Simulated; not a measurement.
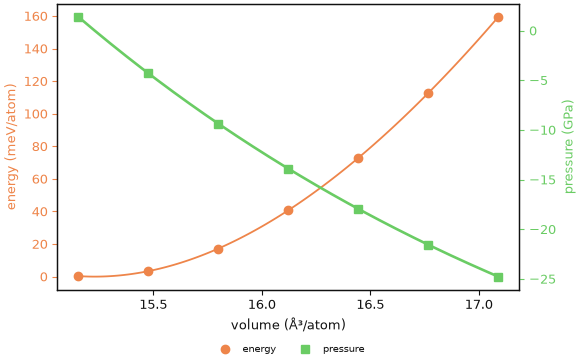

The picture above shows the energy and pressure against volume for TaRu, space group Cmmm (No. 65).

Cell as given: a = 2.867 Å, b = 2.867 Å, c = 4.162 Å, α = 90.00°, β = 90.00°, γ = 109.53°; 2 atoms.

How it was computed, with an electronic-structure code: all-electron LAPW DFT, no spin polarisation; energies at scaled volumes of the given cell, shape and fractions fixed, counted from the fit's minimum, third-order Birch-Murnaghan fit. Level: LDA.

- k mesh: 10×10×7
- occupations: Fermi–Dirac
- smearing width: 0.05 eV
- potentials: all electron LAPW, scalar relativistic
- program settings: basis error eV/atom 0.001

Tabulate the plotted points.

| volume (Å³/atom) | energy (meV/atom) | pressure (GPa) |
| --- | --- | --- |
| 15.15 | 0 | 1.38 |
| 15.48 | 3 | −4.30 |
| 15.80 | 17 | −9.37 |
| 16.12 | 41 | −13.90 |
| 16.44 | 73 | −17.95 |
| 16.77 | 113 | −21.56 |
| 17.09 | 159 | −24.77 |

Caveats: the atomic fractions, and in a volume scan the shape, are frozen while scaling, which makes layered, chain and framework solids too stiff.

Timing: a run of the LDA equation of state behind this (2 atoms in its input) took 7.5 min on one thread of Intel Xeon Platinum 8259CL (Skylake/Cascade Lake). The host was shared with other jobs. The program was a development build.
